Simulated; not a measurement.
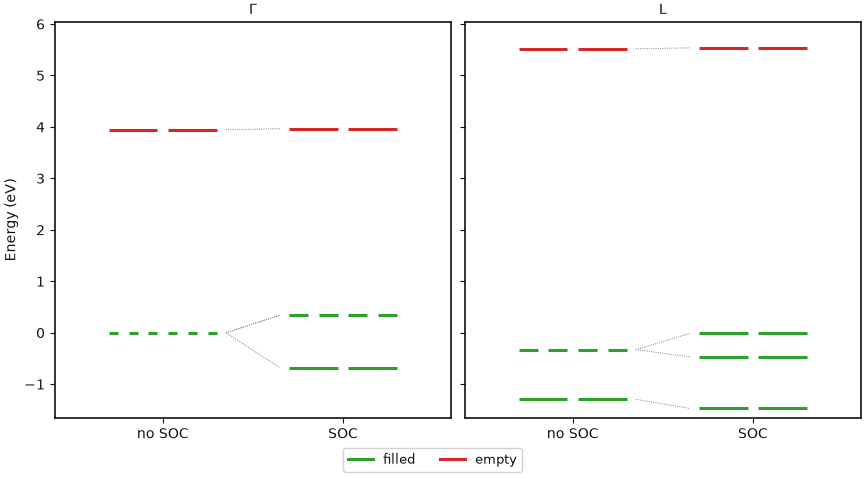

Levels at Γ and L, each bar one state with spin counted. Zero is the valence top without spin-orbit coupling, and the two sets are aligned on the mean of the six top valence states at Γ.

System: rocksalt KI, space group Fm-3m (No. 225), 2 atoms in the primitive cell, relaxed with r2SCAN; cubic a = 7.089 Å. Run without spin-orbit coupling: PBE, built-in PAW set, 6×6×6 k mesh, 420 eV cutoff, Fermi-Dirac smearing of 0.02 eV. Run with it: PBE, built-in PAW set, 6×6×6 k mesh, 420 eV cutoff, fixed occupations. Neither carries moments.

**How does spin-orbit coupling split the valence top at Γ?**

The threefold valence top at Γ (six states with spin) splits into a fourfold level on top and a twofold one 1.02 eV below it, the split-off level.

**What happens to the direct gaps?**

The vertical gap goes from 3.94 to 3.62 eV at Γ and from 5.85 to 5.55 eV at L. A third of the splitting is 0.34 eV, which accounts for the change at Γ: the fourfold level rises by about that much.

**And the smallest gap over all k points computed?**

It narrows from 3.94 eV (valence top at Γ, conduction bottom at Γ) to 3.62 eV.

LDA, GGA and most meta-GGA functionals understate gaps.

Time and hardware: of two timed runs behind this (inputs of 2 atoms), the shorter needed 0.52 s of wall time and the longer 5.2 s, on 2 to 4 threads of Intel Xeon 6975P-C (Granite Rapids), where recorded. For example: PBE single point, 0.52 s on 4 threads. Some hosts were shared, so the times are rough. The program was a development build.
